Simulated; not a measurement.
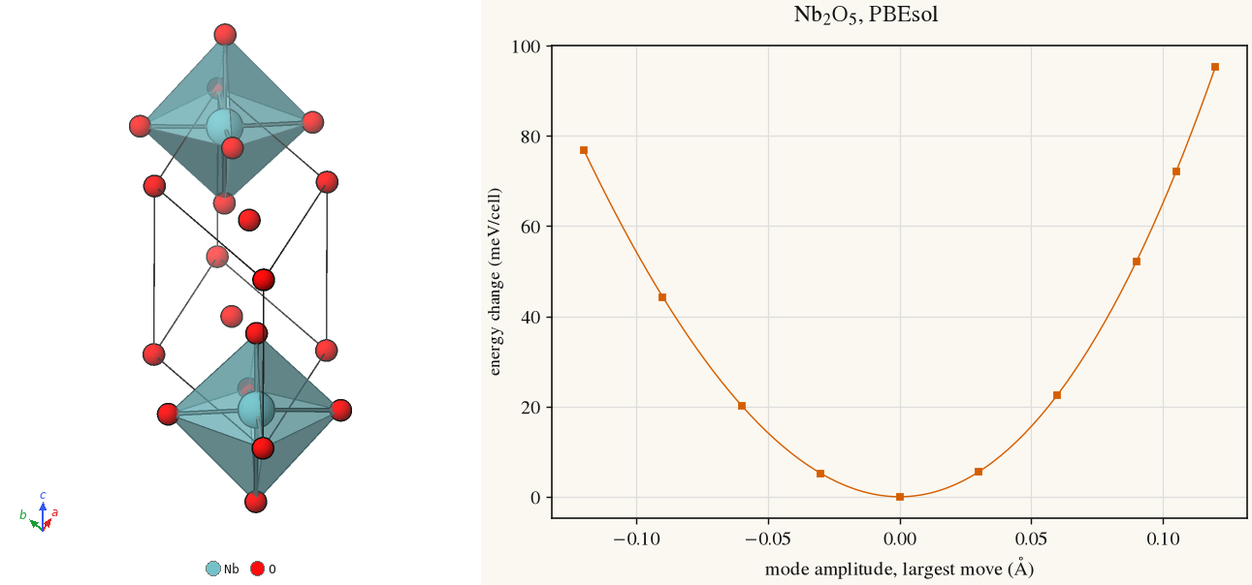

Calculation: a normal mode of the cell frozen into a crystal at growing amplitude, by plane-wave density functional theory with PAW datasets, free energies less that of the undisturbed cell; scalar-relativistic. Level: PBEsol, no spin polarisation.

```
       setting                   value
   wave cutoff                  420 eV
        k mesh                   8×8×8
   occupations                Gaussian
smearing width                 0.05 eV
       k shift  (0, 0, 0) (mesh steps)
         start                 relaxed
```

The given structure:
```xyz
7
Lattice="6.4341 -1.9102 0.0102 6.4341 1.9102 0.0102 -0.0519 0.0000 3.9580" Properties=species:S:1:pos:R:3 pbc="T T T"
Nb   10.9328    0.0000    3.7285
Nb    1.8835    0.0000    0.2499
O    10.9274    0.0000    1.9439
O     1.8889    0.0000    2.0345
O     0.0000    0.0000    0.0000
O     8.8125    0.0000    0.0288
O     4.0038    0.0000    3.9495
```

Displacement pattern for amplitude 1 (x, y, z for each atom, in the order of the cell):
```tsv
atom	x	y	z
Nb1	0.03	0.00	-1.00
Nb2	-0.03	0.00	1.00
O3	0.22	0.00	-0.85
O4	-0.22	0.00	0.85
O5	0.00	0.00	0.00
O6	0.13	0.00	0.74
O7	-0.13	0.00	-0.74
```

Figure. Energy change against mode amplitude for Nb₂O₅, space group C2/m (No. 12). The cell is drawn beside the plot.

The energy rises on both sides of the starting structure, which is therefore the lowest of these points. The energy change is 76.9 meV/cell at mode amplitude −0.120 Å and 95.3 meV/cell at 0.120 Å; the lowest computed point is at mode amplitude 0.000 Å (0.0 meV/cell). The harmonic force constant k (E = k x²/2 near the start) is 11.8 eV/Å². The phonon wavenumber is 119 cm⁻¹.

Time and hardware: 10 of the runs behind this (PBEsol single point; inputs of 7 atoms) took 14 to 23 s of wall time each (median 18 s), on 2 threads of Intel Xeon at 2.7 GHz. Launch command: `dft run input.yaml --threads 2 --pin off --max-ram 5120MiB --backend cpu --events-out ev --progress --plain --runs-dir out`. The hosts were shared, and the program was a development build.
